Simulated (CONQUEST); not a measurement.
# Ta: 7 runs along one coordinate

System: Ta (Im-3m, 2 atoms in the cell).
Method: Kohn-Sham DFT of a periodic cell, PBE, PseudoDojo NC PBE, no spin polarisation (CONQUEST 1.3).

The 7 runs differ only in the geometry, by an even scaling of the cell at fixed fractional positions. The structure derives from an entry of the Crystallography Open Database.

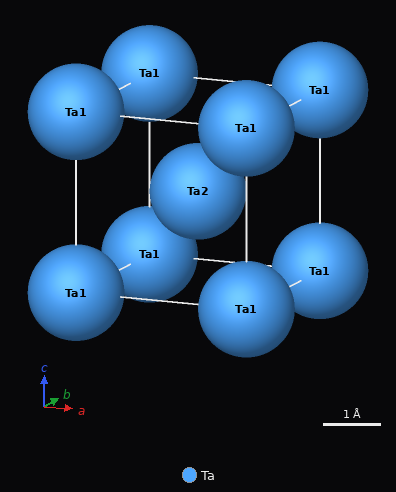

Figure 1. The structure of run 4 (spheres-only view of the cell of the calculation, seen slightly off an axis; atoms are numbered from 1 in the order of the input).

### Input of run 4
```
IO.Title Ta
IO.Coordinates coords.dat
IO.FractionalAtomicCoords T
IO.Iprint 2
IO.Iprint_init 1
General.NumberOfSpecies 1
General.PseudopotentialType hamann
AtomMove.TypeOfRun static
AtomMove.FullStress T
Grid.PointsAlongX 32
Grid.PointsAlongY 32
Grid.PointsAlongZ 32
DM.SolutionMethod diagon
Diag.MPMesh T
Diag.GammaCentred T
Diag.MPMeshX 8
Diag.MPMeshY 8
Diag.MPMeshZ 8
Diag.kT 0.00183747
minE.SCTolerance 1e-6
SC.MaxIters 100
IO.AtomChargeOutput T
%block ChemicalSpeciesLabel
1 180.950 Ta
%endblock
```

Command:
```bash
Conquest
```

Lattice vectors (Å) and fractional positions of run 4:
```
   3.302560    0.000000    0.000000
   0.000000    3.302560    0.000000
   0.000000    0.000000    3.302560
Ta  0.000000  0.000000  0.000000
Ta  0.500000  0.500000  0.500000
```

Run 3 has the same physical settings and fractional positions; its lattice vectors (Å) are:
```
   3.280394    0.000000    0.000000
   0.000000    3.280394    0.000000
   0.000000    0.000000    3.280394
```

### Results, with one run withheld

```csv
run,volume per atom (Å³),"free energy per atom, from the lowest run given (meV)",pressure (GPa)
1,16.930,77.20,18.61
2,17.290,41.60,13.15
3,17.650,?,?
4,18.010,4.70,4.33
5,18.371,0.00,−0.22
6,18.731,5.28,−4.26
7,19.091,18.83,−7.56
```

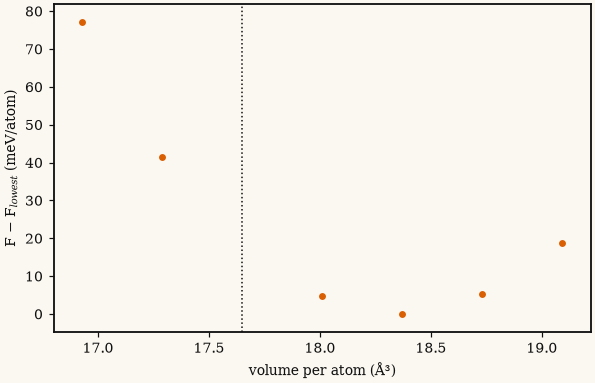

Figure 2. Free energy per atom of the runs given; the dotted line marks run 3.

What should run 3 give?

A cubic polynomial in V^(−2/3) (the Birch–Murnaghan form), fitted to the 6 runs given, misses them by at most 0.46 meV per atom. With x = V^(−2/3) − 0.14536 Å⁻², it reads F = 3.4669 + 4007.9 x + 1.249e+06 x² − 5.4404e+06 x³ (meV per atom). At run 3 it gives 17.85 meV per atom, and the run itself gives 18.20. The slope of the fit gives a pressure −dF/dV of 8.32 GPa there, and the run prints 7.77 GPa. The two needn't agree exactly: the fit is approximate, and the printed stress carries an error of its own. The fit has its minimum at 18.344 Å³ per atom, where V d²F/dV² gives 205 GPa: the bulk modulus at this level, since symmetry fixes the shape and the positions.

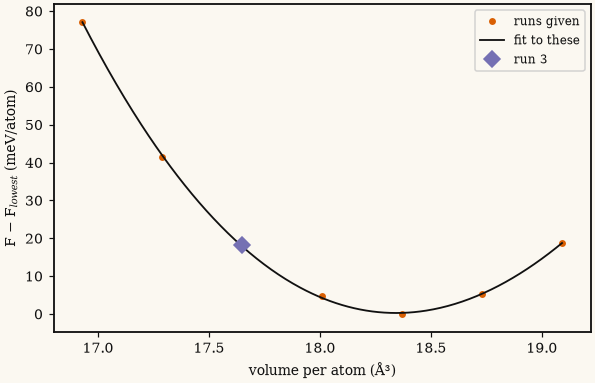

Figure 3. The fit and the withheld run.

### Some lines of the output (run 3)
```
[...]
          DFT Total Energy                 :      -130.177131381601072 Ha
          Free Energy (E-TS)               :      -130.185273361651184 Ha
          DFT Total Energy                 :      -130.183594081791682 Ha
          Free Energy (E-TS)               :      -130.184740070894179 Ha
          DFT Total Energy                 :      -130.183910109316116 Ha
          Free Energy (E-TS)               :      -130.184743940138901 Ha
          DFT Total Energy                 :      -130.183912373378291 Ha
          Free Energy (E-TS)               :      -130.184744142849411 Ha
          DFT Total Energy                 :      -130.183912526987513 Ha
          Free Energy (E-TS)               :      -130.184744294794456 Ha
          DFT Total Energy                 :      -130.183912755221712 Ha
      | Free Energy as E-TS      =      -130.184744294794456 Ha
      |* DFT total energy        =      -130.183912755221712 Ha
    force: Average pressure:      7.77341473 GPa
```

Notes: Spin–orbit coupling is left out, which matters for Ta. With a small basis of atomic orbitals these values can differ much from converged plane-wave results.

Timing: 7 timed runs behind this (PBE equation of state) took 56 to 67 s of wall time each (median 57 s), on one thread of Intel Xeon Platinum 8488C (Sapphire Rapids). The hosts were shared, so the times are rough.
